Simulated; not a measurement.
Start from this file.

```
CELL_PARAMETERS angstrom
3.11459 0.00000 0.00000
-1.55730 2.69732 0.00000
0.00000 0.00000 11.77707
ATOMIC_POSITIONS crystal
W 0.33333 0.66667 0.74986
W 0.66667 0.33333 0.25014
S 0.33333 0.66667 0.11664
S 0.66667 0.33333 0.61636
S 0.33333 0.66667 0.38364
S 0.66667 0.33333 0.88336
```

### Interpret the file: composition, symmetry and coordination.

The material is WS$_{2}$. Within 0.01 Å the space group is P6_3/mmc (No. 194), primitive hexagonal: 2H molybdenite (MoS₂) type. Cell content: 2 W, 4 S, that is 2 formula units. Around each W lie six S in a trigonal prismatic arrangement at 2.39 Å. Each S atom is coordinated by three W in a trigonal pyramidal arrangement at 2.39 Å. Some metal-metal contacts may not be counted. The contacts within bonding distance build WS2 layers parallel to (001).

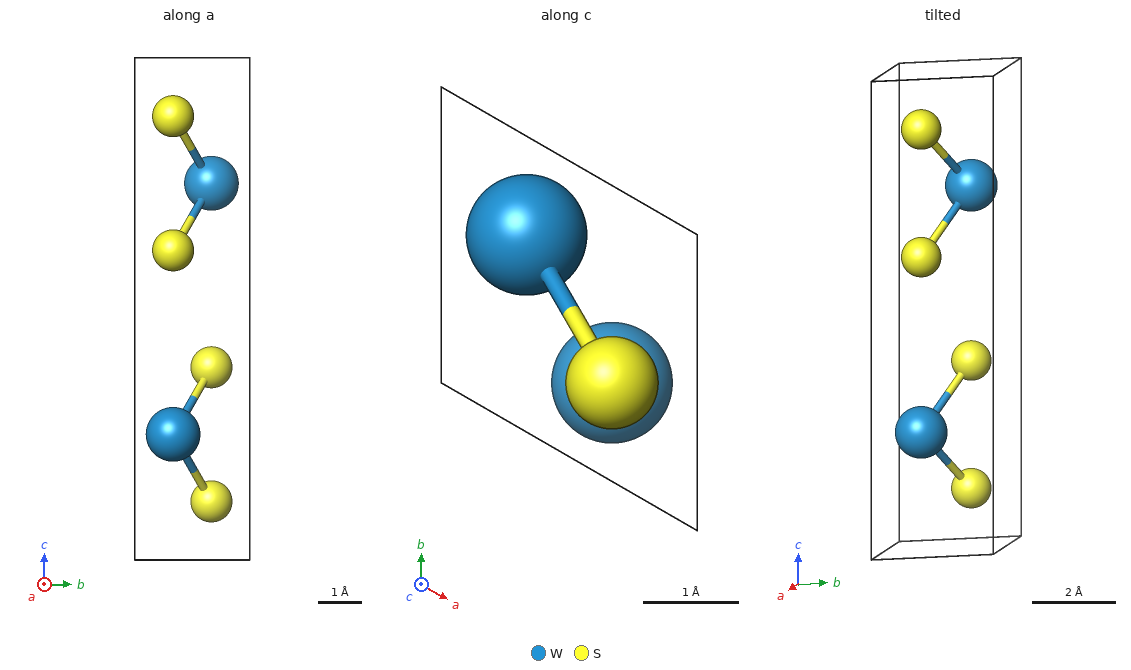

View along the a axis, along the c axis and slightly off an axis, drawn as a ball-and-stick model. The unit cell is outlined; an atom on or near a face, edge or corner is repeated at each equivalent position. Colours: tungsten blue, sulfur yellow.

Starting structure: a structure listed in the Materials Project. The picture shows the end point of a geometry optimisation with DFT PBEsol+D3(BJ), scalar-relativistic, plane waves, PAW.

Cost: a run of the PBEsol+D3(BJ) cell relaxation behind this (6 atoms in its input) took 11 min on one thread of Arm Neoverse V1, with a peak memory of 0.58 GiB. Launch command: `dft run input.yaml --threads 1 --pin off --max-ram 2560MiB --backend cpu --events-out ev --progress --plain --runs-dir out`. The host was shared, so the time is rough. The program was a development build.
